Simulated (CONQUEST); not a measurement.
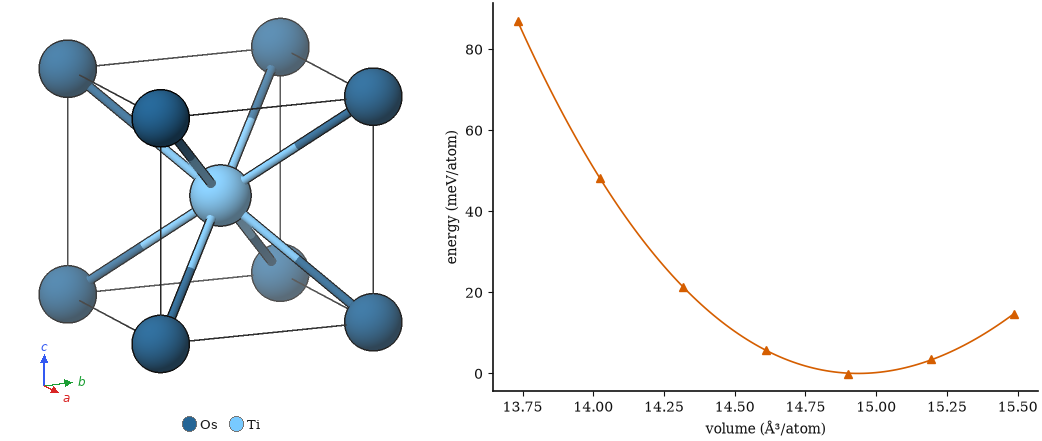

Plotted: energy against volume for TiOs, space group Pm-3m (No. 221). The conventional cell is drawn beside the plot.

Structure:
```
Os Ti
1.0
     3.08000    0.00000    0.00000
     0.00000    3.08000    0.00000
     0.00000    0.00000    3.08000
Os Ti
1 1
Cartesian
  0.0000 0.0000 0.0000
  1.5400 1.5400 1.5400
```

Calculation (CONQUEST 1.3): DFT in numerical atomic orbitals with pseudopotentials, no spin polarisation; energies at scaled volumes of the given cell, shape and fractions fixed, counted from the fit's minimum, third-order Birch-Murnaghan fit. Level: PBE.

- k mesh: 9×9×9
- occupations: Fermi–Dirac
- smearing width: 0.05 eV
- potentials: PseudoDojo NC PBE
- program settings: basis DZP, grid points 36,36,36

This calculation gives: equilibrium volume 14.94 Å³/atom and bulk modulus 248 GPa.

Now Os is replaced by Pd on all its sites, which gives TiPd in the same structure. The second calculation uses k mesh 7×7×7. What happens?

The equilibrium volume rises from 14.94 to 16.12 Å³/atom (+7.9 %) and the bulk modulus falls from 248 to 152 GPa (−39 %).

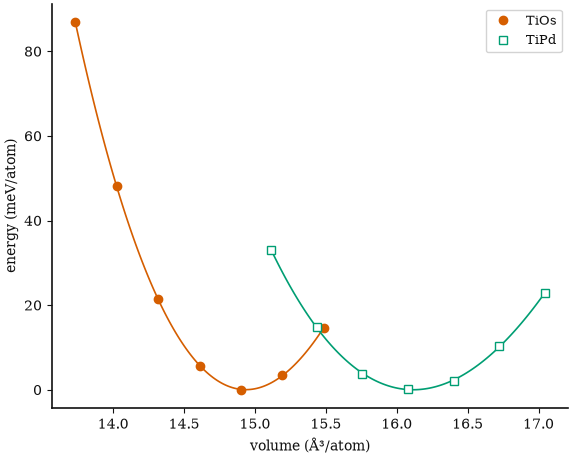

The two results together.

V0 and the bulk modulus come from third-order Birch–Murnaghan fits.

Run times: of two timed runs behind this (PBE equation of state), the shorter needed 15 min of wall time and the longer 23 min, on one thread of Intel Xeon Platinum 8259CL (Skylake/Cascade Lake) or Intel Xeon Platinum 8375C (Ice Lake). The hosts were shared, so the times are rough.
